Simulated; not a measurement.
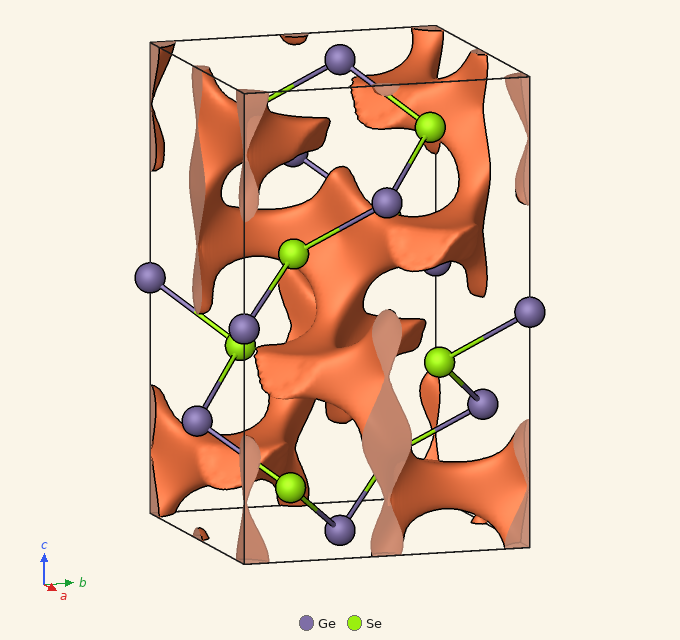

Bond-valence mismatch map for Li+ in GeSe2 in space group I-42d: the orange surface encloses the points where |V − 1| < 0.4 v.u. (1×1×1 cells, view slightly off an axis). Pale faces close the region where the drawn box cuts it.

At each point the valence sum V of a Li+ ion is computed from the anions within 5 Å (s = exp((R0 − d)/b), R0 fitted to published crystal structures with b = 0.37 Å; R0: Li+–Se 2.032 Å). Points too close to the other cations are excluded (2.0 Å from Ge). Li+ is a guest here, not part of the formula. This is an empirical screen for pathways, not an energy calculation.

Origin of the cell: the geometry relaxed with DFT PBE, scalar-relativistic, plane waves, PAW.

```
Ge Se
1.0
     6.06743    0.00000    0.00000
     0.00000    6.06743    0.00000
     0.00000    0.00000    9.65137
Ge Se
4 8
Direct
  0.50000 0.50000 0.00000
  0.50000 0.00000 0.25000
  0.00000 0.00000 0.50000
  0.00000 0.50000 0.75000
  0.73371 0.25000 0.12500
  0.75000 0.76629 0.37500
  0.26629 0.75000 0.12500
  0.25000 0.23371 0.37500
  0.23371 0.75000 0.62500
  0.25000 0.26629 0.87500
  0.76629 0.25000 0.62500
  0.75000 0.73371 0.87500
```

How are the low-mismatch regions connected?

The regions form a three-dimensional network.

At which mismatch do paths open?

From a mismatch of about 0.20 v.u. the regions form a three-dimensional network. These are grid estimates, good to about 0.1 v.u.

Timing: a run of the PBE cell relaxation behind this (6 atoms in its input) needed 20 s (wall time) on 4 threads of Arm Neoverse V1, with a peak memory of 0.67 GiB. Launch command: `dft run input.yaml --threads 4 --pin off --max-ram 9216MiB --backend cpu --events-out ev --progress --plain --runs-dir out`. The host was shared, so the time is rough. The program was a development build.
